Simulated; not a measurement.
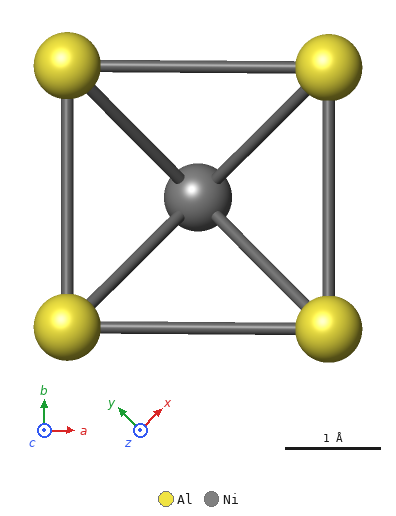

Crystalline AlNi (Cmmm): the cell is strained along x alone, with the atoms kept at their fractional coordinates. x, y and z are the Cartesian axes of the input. The picture shows the reference cell. Style: ball-and-stick. Shown: the cell of the calculation, along the c axis.

The calculation used an electronic-structure code, DFT PBE, scalar-relativistic, plane waves, PAW. Settings: plane-wave cutoff 420 eV; k-point mesh 18 × 18 × 16; occupations gaussian; smearing width 0.15 eV; no spin polarisation. Energies (free energies at the smearing named) are counted from the cell as listed in its source, which wasn't relaxed.

```
CELL_PARAMETERS angstrom
1.93869 -1.95319 0.00000
1.93869 1.95319 0.00000
0.00000 0.00000 3.09943
ATOMIC_POSITIONS crystal
Al 0.00000 0.00000 0.00000
Ni 0.50000 0.50000 0.50000
```

> Predict the energy profile (the strain: −0.020, −0.010, 0.000, 0.005, 0.015).

| strain | ΔE (meV/atom) |
| --- | --- |
| −0.020 | 17.7 |
| −0.010 | 7.6 |
| 0.000 | 0.0 |
| 0.005 | −3.0 |
| 0.015 | −7.2 |

Of the computed points the lowest is at the strain 0.015, −7.2 meV/atom. The energy is still falling at the end of the range, so the minimum along this coordinate lies there or beyond. The end points stand at 17.7 meV/atom (−0.02) and −7.2 meV/atom (0.015). The unrelaxed reference is under a pressure of 5.9 GPa, which tilts the curve. The distortion keeps the space group Cmmm. At the strain −0.02 the cell of the drawing goes a 2.752 → 2.725 Å, b 2.752 → 2.725 Å, γ 90.4° → 91.6°.

Time and hardware: 5 of the runs behind this (PBE single point; inputs of 2 atoms) needed 15 s of wall time each, on one thread (processor not recorded). The program was a development build.
